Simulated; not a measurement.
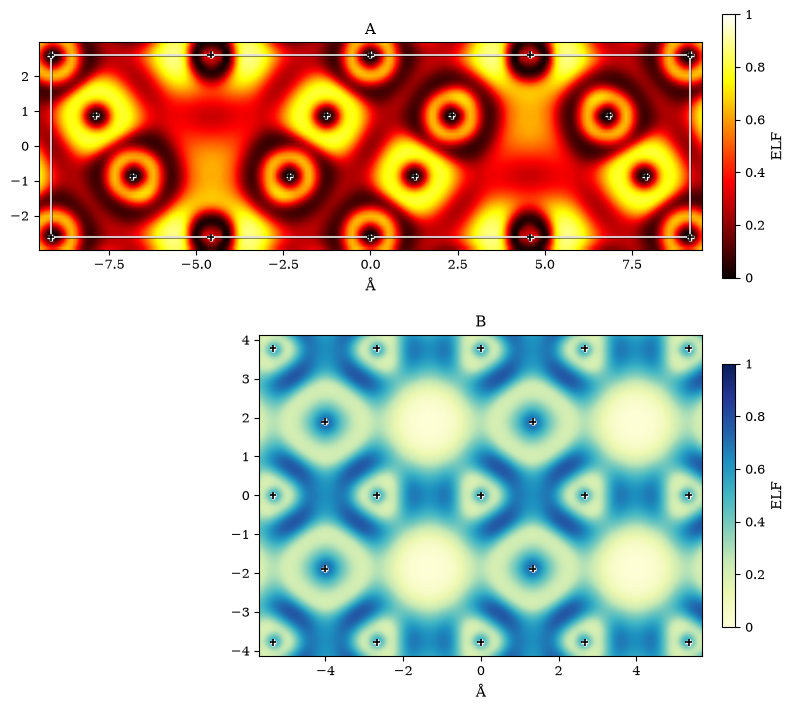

The electron localisation function of 2 systems, each on a plane through atoms (crosses mark nuclei in the plane).

Computed with DFT LDA, scalar-relativistic, plane waves, PAW.

System 1: Ti$_{3}$AlC$_{2}$, the (110) plane of the conventional cell. Space group P6₃/mmc; computed without spin polarisation.

```xyz
12
Lattice="3.0280 0.0000 0.0000 -1.5140 2.6223 0.0000 0.0000 0.0000 18.3342" Properties=species:S:1:pos:R:3 pbc="T T T"
Ti    0.0000    0.0000    0.0000
Ti    0.0000    0.0000    9.1671
Ti    0.0000    1.7482    2.3294
Ti    1.5140    0.8741   11.4965
Ti    0.0000    1.7482    6.8377
Ti    1.5140    0.8741   16.0048
Al    0.0000    0.0000    4.5835
Al    0.0000    0.0000   13.7506
C     0.0000    1.7482   10.4377
C     1.5140    0.8741    1.2706
C     0.0000    1.7482   17.0636
C     1.5140    0.8741    7.8965
```

System 2: Si$_{2}$Ni, the (011) plane of the conventional cell. Space group Fm-3m; computed without spin polarisation.

> Match each panel to its system.

Panel A is system 1, Ti$_{3}$AlC$_{2}$: the plane holds Ti, Al and C. Ti–C (2.04 Å): the ELF peaks at about 0.75 in the valence shell of C, 0.7 Å from its nucleus, and is about 0.30 at the midpoint. Panel B is system 2, Si$_{2}$Ni: the plane holds Si and Ni. Si–Ni (2.32 Å): the ELF peaks at about 0.75 in the valence shell of Si, 0.9 Å from its nucleus, and is about 0.50 at the midpoint.

Cost: of two timed runs behind this (LDA cell relaxation; inputs of 3 to 12 atoms), the shorter needed 2.7 s of wall time and the longer 5.5 min, on 4 threads of Arm Neoverse N1 or Intel Xeon 6975P-C (Granite Rapids). Launch command of the longer: `dft run input.yaml --threads 4 --pin off --max-ram 8192MiB --backend cpu --events-out ev --progress --plain --runs-dir out`. The hosts were shared, and the program was a development build.
